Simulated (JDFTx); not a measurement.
## Run report: SbAs, geometry relaxation (part 1 of 3)

SbAs (R3m, 2 atoms in the cell), computed with Kohn-Sham DFT of a periodic cell, RPBE, PseudoDojo-SR-PBE-0.5-standard, no spin polarisation (JDFTx 1.7.0 (patched build)).

The structure derives from a Materials Project entry.

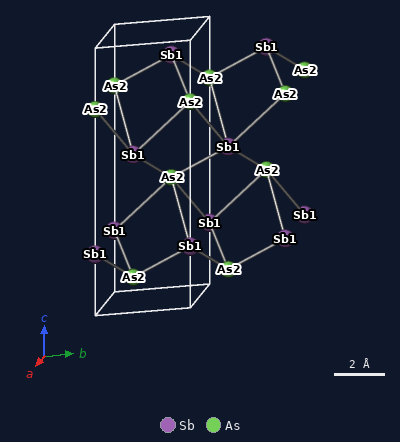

The starting structure (ball-and-stick view of the cell 3 times as large as that of the calculation, set on its symmetry axes, repeated 1 × 2 × 1, seen slightly off an axis; atoms are numbered from 1 in the order of the input). Near neighbours in the crystal (not all of them lie inside the picture): Sb has 6 As at 2.73 to 3.30 Å; As has 6 Sb at 2.73 to 3.30 Å.

**Key numbers**

- outcome: converged
- space group (tolerance 0.01 Å): R3m (160)
- electrons treated: 30
- free energy: −4796.5478 eV
- Fermi energy: 9.562 eV
- gap on the k-point mesh: none (metallic)
- pressure: 0.01 GPa
- final volume: 55.76 Å³
- largest force (length of the vector) at the end: 0.001 eV/Å
- final cell: a = 4.459 Å, b = 4.459 Å, c = 4.459 Å, α = 55.25°, β = 55.25°, γ = 55.25°
- hardware: 1 thread of Intel Xeon (Granite Rapids), 16 GiB of memory available, shared host

**Input**
```
lattice \
    3.8412729801    -3.8412729801     0.0000000000 \
    2.2177599891     2.2177599891    -4.4355199781 \
    7.0233453433     7.0233453433     7.0233453433
coords-type Lattice
ion Sb     0.7709015900     0.7709015900     0.7709015900 1
ion As     0.2291004100     0.2291004100     0.2291004100 1

ion-species pseudo/Sb.upf
ion-species pseudo/As.upf
elec-cutoff 42 336
elec-ex-corr gga-x-rpbe gga-c-pbe
kpoint-folding 6 6 6
elec-smearing Fermi 0.0018374661
elec-n-bands 22
electronic-SCF nIterations 100 energyDiffThreshold 1e-09
electronic-minimize nIterations 30 energyDiffThreshold 1e-7
forces-output-coords Cartesian
lattice-minimize nIterations 40 energyDiffThreshold 1e-6

dump-name run.$VAR
dump End Ecomponents EigStats BandEigs Kpoints Forces Stress
```

Run as:
```bash
jdftx -c 1 -i SbAs.in -o SbAs.out
```

**Output**
```
*************** JDFTx 1.7.0 (patched build) ***************

Input parsed successfully to the following command list (including defaults):
[... the input with its defaults ...]

---------- Setting up symmetries ----------

Non-trivial transmission matrix:
[   1   0   0  ]
[  -1   1   0  ]
[   0  -1   1  ]
with reduced lattice vectors:
[      7.682546     -3.841273      0.000000  ]
[      0.000000      6.653280     -4.435520  ]
[      0.000000      0.000000      7.023345  ]

Found 12 point-group symmetries of the bravais lattice
Found 6 space-group symmetries with basis
Applied RMS atom displacement 0 bohrs to make symmetries exact.

---------- Initializing the Grid ----------
R =
[      3.84127     -3.84127            0  ]
[      2.21776      2.21776     -4.43552  ]
[      7.02335      7.02335      7.02335  ]
unit cell volume = 358.992
G =
[   0.817852   0.472187   0.298205  ]
[  -0.817852   0.472187   0.298205  ]
[ -8.65816e-18  -0.944374   0.298205  ]
Minimum fftbox size, Smin = [  72  72  72  ]
Chosen fftbox size, S = [  72  72  72  ]

---------- Initializing tighter grid for wavefunction operations ----------
R =
[      3.84127     -3.84127            0  ]
[      2.21776      2.21776     -4.43552  ]
[      7.02335      7.02335      7.02335  ]
unit cell volume = 358.992
G =
[   0.817852   0.472187   0.298205  ]
[  -0.817852   0.472187   0.298205  ]
[ -8.65816e-18  -0.944374   0.298205  ]
Minimum fftbox size, Smin = [  52  52  52  ]
Chosen fftbox size, S = [  54  54  54  ]

---------- Exchange Correlation functional ----------
Initialized LibXC exchange functional 'Hammer, Hansen, and Norskov'
Initialized LibXC correlation functional 'Perdew, Burke & Ernzerhof'

---------- Setting up pseudopotentials ----------
Width of ionic core gaussian charges (only for fluid interactions / plotting) set to 0

Reading pseudopotential file 'pseudo/Sb.upf':
  'Sb' pseudopotential, 'PBE' functional
  Generated using ONCVPSP code by D. R. Hamann
  15 valence electrons, 3 orbitals, 6 projectors, 1001 radial grid points, with lMax = 2
    4D    l: 2   occupation: 10.0   eigenvalue: -1.231384
    5S    l: 0   occupation:  2.0   eigenvalue: -0.471527
    5P    l: 1   occupation:  3.0   eigenvalue: -0.177427
  Core radius for overlap checks: 2.05 bohrs.

Reading pseudopotential file 'pseudo/As.upf':
  'As' pseudopotential, 'PBE' functional
  Generated using ONCVPSP code by D. R. Hamann
  15 valence electrons, 3 orbitals, 6 projectors, 1001 radial grid points, with lMax = 2
    3D    l: 2   occupation: 10.0   eigenvalue: -1.493697
    4S    l: 0   occupation:  2.0   eigenvalue: -0.532653
    4P    l: 1   occupation:  3.0   eigenvalue: -0.190913
  Core radius for overlap checks: 1.74 bohrs.

Initialized 2 species with 2 total atoms.

Folded 1 k-points by 6x6x6 to 216 k-points.

---------- Setting up k-points, bands, fillings ----------
Adding inversion symmetry to k-mesh for non-inversion-symmetric unit cell.
Reduced to 32 k-points under symmetry.
Computing the number of bands and number of electrons
Calculating initial fillings.
nElectrons:  30.000000   nBands: 22   nStates: 32

----- Setting up reduced wavefunction bases (one per k-point) -----
average nbasis = 4667.681 , ideal nbasis = 4667.163

---------- Setting up ewald sum ----------
Optimum gaussian width for ewald sums = 2.580185 bohr.
Real space sum over 1331 unit cells with max indices [  5  5  5  ]
Reciprocal space sum over 2197 terms with max indices [  6  6  6  ]

---------- Allocating electronic variables ----------
Initializing wave functions:  linear combination of atomic orbitals
Note: number of bands (22) exceeds available atomic orbitals (18)
Sb pseudo-atom occupations:   s ( 2 )  p ( 3 )  d ( 10 )
As pseudo-atom occupations:   s ( 2 )  p ( 3 )  d ( 10 )
	FillingsUpdate:  mu: +0.393498824  nElectrons: 30.000000
LCAOMinimize: Iter:   0  F: -176.2135842020537382  |grad|_K:  1.232e-03  alpha:  1.000e+00
	FillingsUpdate:  mu: +0.389749428  nElectrons: 30.000000
LCAOMinimize: Iter:   1  F: -176.2183152067311767  |grad|_K:  1.971e-04  alpha:  3.912e-01  linmin: -3.579e-02  cgtest:  1.354e-01
	FillingsUpdate:  mu: +0.389936124  nElectrons: 30.000000
[... 5 lines of inner loops ...]
LCAOMinimize: Iter:   4  F: -176.2185071717057951  |grad|_K:  1.631e-06  alpha:  6.637e-01  linmin: -8.343e-04  cgtest:  2.484e-03
	FillingsUpdate:  mu: +0.389835017  nElectrons: 30.000000
LCAOMinimize: Iter:   5  F: -176.2185071824314946  |grad|_K:  6.283e-07  alpha:  5.203e-01  linmin: -2.131e-05  cgtest: -1.584e-03
LCAOMinimize: Converged (|Delta F|<1.000000e-06 for 2 iters).

--------- Lattice Minimization ---------

-------- Electronic minimization -----------
Will mix electronic density at each iteration.
	FillingsUpdate:  mu: +0.389835017  nElectrons: 30.000000
	FillingsUpdate:  mu: +0.380347032  nElectrons: 30.000000
SCF: Cycle:  0   F: -176.264739194462834   dF: -4.623e-02   |Residual|: 5.113e-02   |deigs|: 1.662e-01
	FillingsUpdate:  mu: +0.379994655  nElectrons: 30.000000
SCF: Cycle:  1   F: -176.268665166543798   dF: -3.926e-03   |Residual|: 2.245e-02   |deigs|: 5.777e-03
	FillingsUpdate:  mu: +0.380137583  nElectrons: 30.000000
SCF: Cycle:  2   F: -176.269111766883128   dF: -4.466e-04   |Residual|: 9.142e-03   |deigs|: 1.399e-03
	FillingsUpdate:  mu: +0.380441998  nElectrons: 30.000000
SCF: Cycle:  3   F: -176.269136035909781   dF: -2.427e-05   |Residual|: 1.814e-03   |deigs|: 4.274e-04
	FillingsUpdate:  mu: +0.380484941  nElectrons: 30.000000
SCF: Cycle:  4   F: -176.269141021050103   dF: -4.985e-06   |Residual|: 6.937e-04   |deigs|: 1.440e-04
	FillingsUpdate:  mu: +0.380556555  nElectrons: 30.000000
SCF: Cycle:  5   F: -176.269143288219141   dF: -2.267e-06   |Residual|: 1.723e-04   |deigs|: 1.127e-04
	FillingsUpdate:  mu: +0.380577735  nElectrons: 30.000000
SCF: Cycle:  6   F: -176.269144524101591   dF: -1.236e-06   |Residual|: 9.962e-05   |deigs|: 5.774e-05
	FillingsUpdate:  mu: +0.380589686  nElectrons: 30.000000
SCF: Cycle:  7   F: -176.269145205178518   dF: -6.811e-07   |Residual|: 5.101e-05   |deigs|: 3.940e-05
	FillingsUpdate:  mu: +0.380591024  nElectrons: 30.000000
SCF: Cycle:  8   F: -176.269145665849919   dF: -4.607e-07   |Residual|: 1.394e-05   |deigs|: 3.499e-05
	FillingsUpdate:  mu: +0.380591173  nElectrons: 30.000000
SCF: Cycle:  9   F: -176.269145936249117   dF: -2.704e-07   |Residual|: 1.229e-05   |deigs|: 3.005e-05
	FillingsUpdate:  mu: +0.380591290  nElectrons: 30.000000
SCF: Cycle: 10   F: -176.269146101946859   dF: -1.657e-07   |Residual|: 1.020e-05   |deigs|: 2.983e-05
	FillingsUpdate:  mu: +0.380591239  nElectrons: 30.000000
SCF: Cycle: 11   F: -176.269146198665112   dF: -9.672e-08   |Residual|: 5.390e-06   |deigs|: 2.637e-05
	FillingsUpdate:  mu: +0.380591273  nElectrons: 30.000000
SCF: Cycle: 12   F: -176.269146260283804   dF: -6.162e-08   |Residual|: 3.263e-06   |deigs|: 1.951e-05
	FillingsUpdate:  mu: +0.380591193  nElectrons: 30.000000
SCF: Cycle: 13   F: -176.269146306162980   dF: -4.588e-08   |Residual|: 3.403e-06   |deigs|: 1.456e-05
	FillingsUpdate:  mu: +0.380591221  nElectrons: 30.000000
SCF: Cycle: 14   F: -176.269146334753884   dF: -2.859e-08   |Residual|: 2.674e-06   |deigs|: 8.744e-06
	FillingsUpdate:  mu: +0.380591179  nElectrons: 30.000000
SCF: Cycle: 15   F: -176.269146355341491   dF: -2.059e-08   |Residual|: 4.879e-06   |deigs|: 7.764e-06
	FillingsUpdate:  mu: +0.380591162  nElectrons: 30.000000
SCF: Cycle: 16   F: -176.269146370362392   dF: -1.502e-08   |Residual|: 1.398e-05   |deigs|: 6.322e-06
	FillingsUpdate:  mu: +0.380591149  nElectrons: 30.000000
SCF: Cycle: 17   F: -176.269146379102324   dF: -8.740e-09   |Residual|: 1.119e-05   |deigs|: 3.756e-06
	FillingsUpdate:  mu: +0.380591169  nElectrons: 30.000000
SCF: Cycle: 18   F: -176.269146386447403   dF: -7.345e-09   |Residual|: 1.048e-05   |deigs|: 2.543e-06
	FillingsUpdate:  mu: +0.380591177  nElectrons: 30.000000
SCF: Cycle: 19   F: -176.269146390589668   dF: -4.142e-09   |Residual|: 1.081e-05   |deigs|: 1.573e-06
	FillingsUpdate:  mu: +0.380591183  nElectrons: 30.000000
SCF: Cycle: 20   F: -176.269146394306404   dF: -3.717e-09   |Residual|: 8.139e-06   |deigs|: 1.909e-06
	FillingsUpdate:  mu: +0.380591186  nElectrons: 30.000000
SCF: Cycle: 21   F: -176.269146396381188   dF: -2.075e-09   |Residual|: 8.946e-06   |deigs|: 1.280e-06
	FillingsUpdate:  mu: +0.380591176  nElectrons: 30.000000
SCF: Cycle: 22   F: -176.269146398065061   dF: -1.684e-09   |Residual|: 9.273e-06   |deigs|: 1.423e-06
	FillingsUpdate:  mu: +0.380591176  nElectrons: 30.000000
SCF: Cycle: 23   F: -176.269146399304475   dF: -1.239e-09   |Residual|: 9.555e-06   |deigs|: 1.323e-06
	FillingsUpdate:  mu: +0.380591176  nElectrons: 30.000000
SCF: Cycle: 24   F: -176.269146400173241   dF: -8.688e-10   |Residual|: 9.929e-06   |deigs|: 1.133e-06
	FillingsUpdate:  mu: +0.380591163  nElectrons: 30.000000
SCF: Cycle: 25   F: -176.269146400785075   dF: -6.118e-10   |Residual|: 1.049e-05   |deigs|: 1.029e-06
SCF: Converged (|Delta E|<1.000000e-09 for 2 iters).

Setting wave functions to eigenvectors of Hamiltonian
# Lattice vectors:
R =
[      3.84127     -3.84127            0  ]
[      2.21776      2.21776     -4.43552  ]
[      7.02335      7.02335      7.02335  ]
unit cell volume = 358.992

# Strain tensor in Cartesian coordinates:
[            0            0            0  ]
[            0            0            0  ]
[            0            0            0  ]

# Stress tensor in Cartesian coordinates [Eh/a0^3]:
[ -0.000103278            0            0  ]
[            0 -0.000103278            0  ]
[            0            0 -6.80666e-05  ]

# Ionic positions in lattice coordinates:
ion Sb   0.770901590000000   0.770901590000000   0.770901590000000 1
ion As   0.229100410000000   0.229100410000000   0.229100410000000 1

# Forces in Cartesian coordinates:
force Sb  -0.000000000000000   0.000000000000000  -0.003540384217908 1
force As  -0.000000000000000  -0.000000000000001   0.003555422478209 1

# Energy components:
   Eewald =     -112.0007148191647701
       EH =       53.6022586795676901
     Eloc =     -149.8520928274884056
      Enl =      -71.9547958938972840
      Exc =      -46.6161244853943728
 Exc_core =       20.8627993014178656
       KE =      129.6896049751921396
-------------------------------------
     Etot =     -176.2690650697671799
       TS =        0.0000813310178976
-------------------------------------
        F =     -176.2691464007850755

LatticeMinimize: Iter:   0  F: -176.269146400785075  |grad|_K:  9.562e-03

#--- Lowdin population analysis ---
# oxidation-state Sb +0.285
# oxidation-state As -0.215

-------- Electronic minimization -----------
Will mix electronic density at each iteration.
	FillingsUpdate:  mu: +0.380591163  nElectrons: 30.000000
	FillingsUpdate:  mu: +0.379285579  nElectrons: 30.000000
SCF: Cycle:  0   F: -176.269232411651501   dF: -7.315e-06   |Residual|: 5.037e-04   |deigs|: 1.061e-05
	FillingsUpdate:  mu: +0.379282325  nElectrons: 30.000000
SCF: Cycle:  1   F: -176.269232918193950   dF: -5.065e-07   |Residual|: 1.800e-04   |deigs|: 4.850e-05
	FillingsUpdate:  mu: +0.379284146  nElectrons: 30.000000
SCF: Cycle:  2   F: -176.269232982057957   dF: -6.386e-08   |Residual|: 8.444e-05   |deigs|: 2.435e-05
	FillingsUpdate:  mu: +0.379284842  nElectrons: 30.000000
SCF: Cycle:  3   F: -176.269232989842351   dF: -7.784e-09   |Residual|: 2.238e-05   |deigs|: 9.460e-06
	FillingsUpdate:  mu: +0.379284734  nElectrons: 30.000000
SCF: Cycle:  4   F: -176.269232991932938   dF: -2.091e-09   |Residual|: 1.119e-05   |deigs|: 1.603e-06
	FillingsUpdate:  mu: +0.379284314  nElectrons: 30.000000
SCF: Cycle:  5   F: -176.269232992655759   dF: -7.228e-10   |Residual|: 2.337e-06   |deigs|: 2.324e-06
	FillingsUpdate:  mu: +0.379284247  nElectrons: 30.000000
SCF: Cycle:  6   F: -176.269232993017454   dF: -3.617e-10   |Residual|: 1.117e-06   |deigs|: 8.795e-07
SCF: Converged (|Delta E|<1.000000e-09 for 2 iters).

Setting wave functions to eigenvectors of Hamiltonian
# Lattice vectors:
R =
[      3.84409     -3.84409            0  ]
[      2.21939      2.21939     -4.43878  ]
[      7.02674      7.02674      7.02674  ]
unit cell volume = 359.693

# Strain tensor in Cartesian coordinates:
[  0.000734009            0            0  ]
[            0  0.000734009            0  ]
[            0            0  0.000483759  ]

# Stress tensor in Cartesian coordinates [Eh/a0^3]:
[ -9.63021e-05            0            0  ]
[            0 -9.63021e-05            0  ]
[            0            0 -6.16551e-05  ]

# Ionic positions in lattice coordinates:
ion Sb   0.770733203797765   0.770733203797765   0.770733203797761 1
ion As   0.229268796202235   0.229268796202235   0.229268796202239 1

# Forces in Cartesian coordinates:
force Sb   0.000000000000000   0.000000000000000  -0.002834505716162 1
force As  -0.000000000000001  -0.000000000000000   0.002848942619534 1

# Energy components:
   Eewald =     -111.9481888956823497
       EH =       53.6256502967200461
     Eloc =     -149.9258610025843836
      Enl =      -71.9560183720187894
      Exc =      -46.6146180505545331
 Exc_core =       20.8627993789706743
       KE =      129.6870852773292881
-------------------------------------
     Etot =     -176.2691513678200295
       TS =        0.0000816251974170
-------------------------------------
        F =     -176.2692329930174537

LatticeMinimize: Iter:   1  F: -176.269232993017454  |grad|_K:  8.567e-03  alpha:  1.000e+00  linmin: -2.946e-01

#--- Lowdin population analysis ---
# oxidation-state Sb +0.285
# oxidation-state As -0.215

-------- Electronic minimization -----------
Will mix electronic density at each iteration.
	FillingsUpdate:  mu: +0.379284247  nElectrons: 30.000000
	FillingsUpdate:  mu: +0.371135652  nElectrons: 30.000000
SCF: Cycle:  0   F: -176.269574570188183   dF: -1.359e-04   |Residual|: 1.821e-03   |deigs|: 1.246e-04
	FillingsUpdate:  mu: +0.371145283  nElectrons: 30.000000
SCF: Cycle:  1   F: -176.269580084949865   dF: -5.515e-06   |Residual|: 7.193e-04   |deigs|: 2.750e-04
	FillingsUpdate:  mu: +0.371168051  nElectrons: 30.000000
SCF: Cycle:  2   F: -176.269580904119181   dF: -8.192e-07   |Residual|: 2.931e-04   |deigs|: 1.500e-04
	FillingsUpdate:  mu: +0.371180731  nElectrons: 30.000000
SCF: Cycle:  3   F: -176.269580992408606   dF: -8.829e-08   |Residual|: 1.047e-04   |deigs|: 5.278e-05
	FillingsUpdate:  mu: +0.371183721  nElectrons: 30.000000
SCF: Cycle:  4   F: -176.269581014646775   dF: -2.224e-08   |Residual|: 4.285e-05   |deigs|: 1.256e-05
	FillingsUpdate:  mu: +0.371182981  nElectrons: 30.000000
SCF: Cycle:  5   F: -176.269581021316782   dF: -6.670e-09   |Residual|: 2.082e-05   |deigs|: 5.768e-06
	FillingsUpdate:  mu: +0.371182538  nElectrons: 30.000000
SCF: Cycle:  6   F: -176.269581023774577   dF: -2.458e-09   |Residual|: 6.812e-06   |deigs|: 5.254e-06
	FillingsUpdate:  mu: +0.371182794  nElectrons: 30.000000
SCF: Cycle:  7   F: -176.269581024838061   dF: -1.063e-09   |Residual|: 2.680e-06   |deigs|: 1.680e-06
	FillingsUpdate:  mu: +0.371182708  nElectrons: 30.000000
SCF: Cycle:  8   F: -176.269581025454130   dF: -6.161e-10   |Residual|: 1.715e-06   |deigs|: 1.453e-06
	FillingsUpdate:  mu: +0.371182760  nElectrons: 30.000000
SCF: Cycle:  9   F: -176.269581025748863   dF: -2.947e-10   |Residual|: 4.834e-07   |deigs|: 1.926e-06
SCF: Converged (|Delta E|<1.000000e-09 for 2 iters).

Setting wave functions to eigenvectors of Hamiltonian
# Lattice vectors:
R =
[      3.86251     -3.86251            0  ]
[      2.23002      2.23002     -4.46004  ]
[      7.04681      7.04681      7.04681  ]
unit cell volume = 364.185

# Strain tensor in Cartesian coordinates:
[   0.00552815            0            0  ]
[            0   0.00552815  1.58428e-14  ]
[            0  1.56514e-14   0.00334151  ]

# Stress tensor in Cartesian coordinates [Eh/a0^3]:
[ -5.87956e-05            0            0  ]
[            0 -5.87956e-05            0  ]
[            0            0 -3.07007e-05  ]
```
